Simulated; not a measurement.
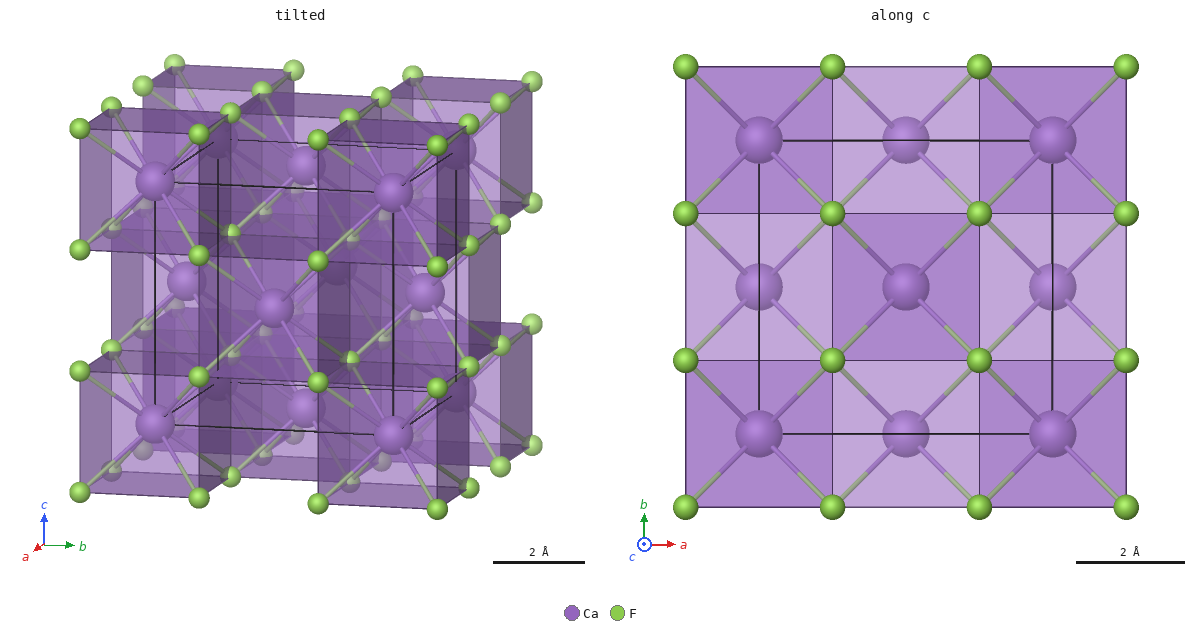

A polyhedral rendering, viewed slightly off an axis and along the c axis. Lines trace the edges of the conventional unit cell. Some atoms of the next cells are drawn as well. Cell: a = 5.463 Å, b = 5.463 Å, c = 5.463 Å, α = 90.00°, β = 90.00°, γ = 90.00°.

Write a short crystallographic description.

- The stoichiometry is CaF₂.
- It takes space group Fm-3m (No. 225) on a face-centred cubic lattice.
- Its structure type: fluorite (CaF₂ type).
- One cell contains 4 Ca, 8 F, 12 atoms in all.
- The polyhedra are CaF8 cubes; they share edges.
- Each Ca atom is coordinated by eight F in a cubic arrangement at about 2.4 Å. Each F has four Ca in a tetrahedral arrangement at about 2.4 Å.
- The bonds build a three-dimensional framework.

The starting point was a structure as deposited in the Crystallography Open Database. Earlier steps of the study may have refined or changed the cell and positions. It was the input of a calculation with the program.

The PBE single point behind this (3 atoms in its input) took 4.2 s of wall time on one thread of Intel Xeon at 2.5 GHz (Skylake/Cascade Lake), with a peak memory of 0.29 GiB. The host was shared with other jobs. The program was a development build.
